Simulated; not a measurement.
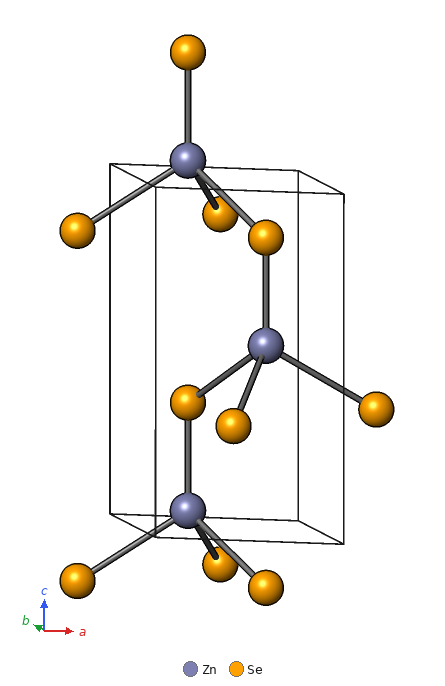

Figure: ball-and-stick view slightly off an axis. One conventional unit cell is framed, with atoms on its boundary repeated. Some atoms of the next cells are drawn as well.

ZnSe, space group P6_3mc (No. 186), a = 3.81 Å, b = 3.81 Å, c = 6.84 Å, α = 90.00°, β = 90.00°, γ = 120.00°.

Method used: DFT PBE, scalar-relativistic, plane waves, PAW. It ran with 420 eV cutoff, 9×9×4 k-mesh, Gaussian smearing of 0.02 eV, no spin polarisation.

**Predict the gap.**

A semiconductor at this level, with a gap of 0.83 eV on the k-mesh (the true edges may lie between mesh points, so the gap can be somewhat smaller).

**How far is the cell from zero pressure?**

The computed pressure is 9.5 GPa (compressed: it would expand). The stress isn't hydrostatic: its largest component is 21.3 GPa.

The initial geometry was a structure as deposited in the Crystallography Open Database. The cell was then strained or its atoms displaced on purpose. It went into a calculation with the program.

At this level of theory the cell isn't at rest (compressed, at 9 GPa and forces up to 4.1 eV/Å), so its distances can differ from those at equilibrium, the more so the softer the solid.

The PBE single point behind this (4 atoms in its input) took 11 s of wall time on one thread (processor not recorded). The command was `dft run input.yaml --threads 1 --pin off --max-ram 1331MiB --backend cpu --events-out ev --progress --plain --runs-dir out`. The program was a development build.
